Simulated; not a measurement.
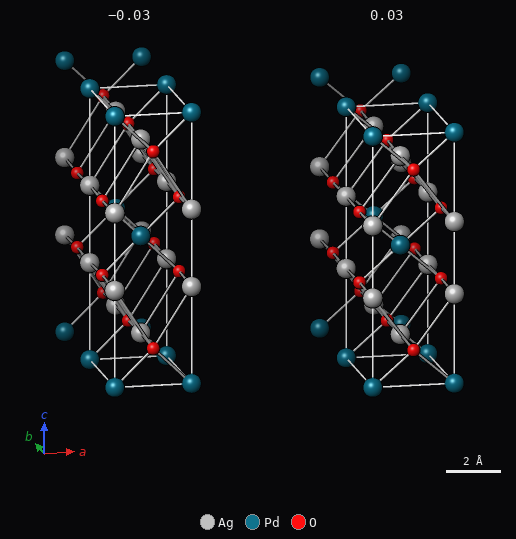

A crystal of Ag$_{2}$PdO$_{2}$ (set up in Immm), under biaxial strain in the a–b plane (c and atoms relaxed), with energies (extrapolated to zero smearing) counted from the relaxed crystal, which is the row at zero. The picture shows the first and the last member. A ball-and-stick model of the cell of the calculation, repeated 1 × 2 × 1 with one cell outlined, seen slightly off an axis.

Computed with an electronic-structure code: DFT r2SCAN, scalar-relativistic, plane waves, PAW. (plane-wave cutoff 500 eV; k-point mesh 12 × 8 × 4; occupations gaussian; smearing width 0.01 eV; no spin polarisation; force threshold 0.008 eV/Å)

```json
{"strain": "−0.03", "energy (meV/atom)": "15.21", "a (Å)": "2.920", "b (Å)": "4.418", "c (Å)": "10.374", "band gap (eV)": "0.13"}
{"strain": "−0.015", "energy (meV/atom)": "3.71", "a (Å)": "2.965", "b (Å)": "4.486", "c (Å)": "10.135", "band gap (eV)": "0.22"}
{"strain": "0.0", "energy (meV/atom)": "0.00", "a (Å)": "3.010", "b (Å)": "4.554", "c (Å)": "9.937", "band gap (eV)": "0.26"}
{"strain": "0.015", "energy (meV/atom)": "?", "a (Å)": "?", "b (Å)": "?", "c (Å)": "?", "band gap (eV)": "?"}
{"strain": "0.03", "energy (meV/atom)": "13.66", "a (Å)": "3.100", "b (Å)": "4.691", "c (Å)": "9.601", "band gap (eV)": "0.23"}
```

Question: Fill in the missing row.

Answer: A parabola through three neighbouring rows (−0.015, 0.0, 0.03) gives, with Lagrange weights, (−0.3333)(3.71) + (1.0000)(0.00) + (0.3333)(13.66) = 3.32 meV/atom. The calculation gives 3.54 meV/atom (a = 3.055 Å, b = 4.623 Å, c = 9.761 Å). The estimate is 0.22 meV/atom too low. For the gap a parabola through the rows −0.015, 0.0, 0.03 gives 0.26 eV, and the calculation 0.27 eV (semilocal gaps, lower than measured ones as a rule). From the first member to the last: Ag–Ag 2.960 → 2.764 Å, Ag–O 2.210 → 2.346 Å, Ag–O 2.713 → 2.586 Å.

The whole series:

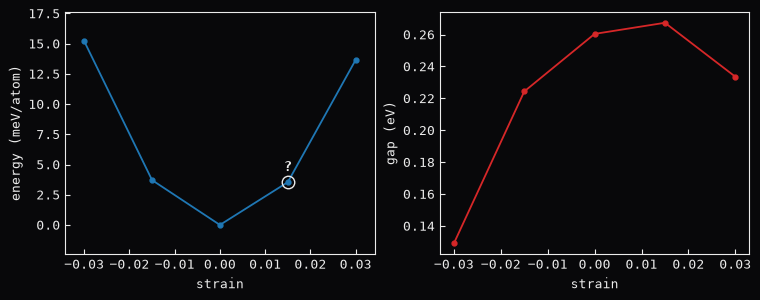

Whether another phase lies lower wasn't checked.

Wall times with 10 atoms in the input, where recorded: r2SCAN single point, 45 s; r2SCAN cell relaxation (4 runs), 2.9 to 4.4 min each. They ran on one thread of AMD EPYC 9R45 (Zen 5). Launch command: `dft run input.yaml --threads 1 --pin off --max-ram 2560MiB --backend cpu --events-out ev --progress --plain --runs-dir out`. The times give a sense of scale, and aren't a controlled comparison. The hosts were shared with other jobs. The program was a development build.
